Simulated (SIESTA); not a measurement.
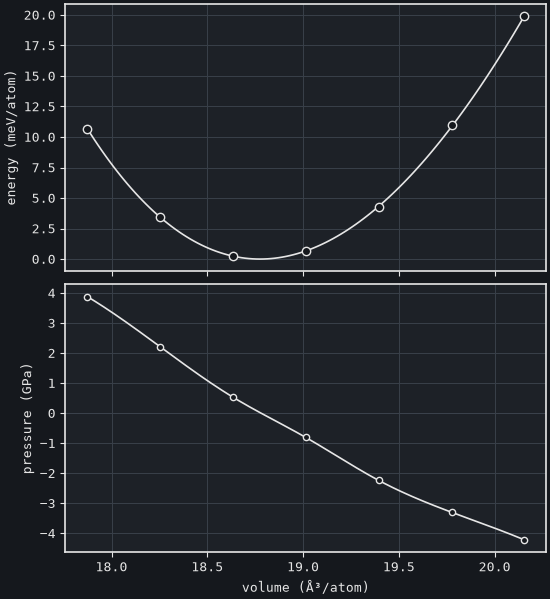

The figure shows the energy and pressure against volume for Ge, space group Imma (No. 74).

Cell as given: a = 3.914 Å, b = 3.914 Å, c = 3.914 Å, α = 100.77°, β = 94.74°, γ = 136.93°; 2 atoms.

Computed with SIESTA 5.4.2: DFT in numerical atomic orbitals with pseudopotentials, no spin polarisation; energies at scaled volumes of the given cell, shape and fractions fixed, counted from the fit's minimum, third-order Birch-Murnaghan fit. Level: PBEsol.

- k mesh: 11×11×11
- occupations: Fermi–Dirac
- smearing width: 0.05 eV
- potentials: PseudoDojo 0.4 standard, converted to PSML, two zetas on semicore shells
- program settings: basis DZP, mesh cutoff 800 Ry

Question: What equilibrium volume and bulk modulus follow from the curve?

Answer: A third-order Birch–Murnaghan fit gives V0 = 18.77 Å³/atom, B0 = 72 GPa and B′ = 4.7.

Question: Read off the course of the pressure.

Answer: It falls from 3.88 GPa at volume 17.87 Å³/atom to −4.22 GPa at 20.16 Å³/atom, and changes sign near 18.78 Å³/atom.

Caveats: mulliken charges mean little with such far-reaching orbitals; the atomic fractions, and in a volume scan the shape, are frozen while scaling, which makes layered, chain and framework solids too stiff.

The computed values:

```
volume (Å³/atom)  energy (meV/atom)  pressure (GPa)
           17.87              10.65            3.88
           18.25               3.45            2.21
           18.63               0.26            0.53
           19.01               0.65           -0.81
           19.39               4.24           -2.24
           19.78              10.97           -3.30
           20.16              19.89           -4.22
```

Timing: a run of the PBEsol equation of state behind this (2 atoms in its input) took 26 min (wall time) on one thread of AMD EPYC 7R43 (Zen 3). The host was shared with other jobs, which can slow a run.
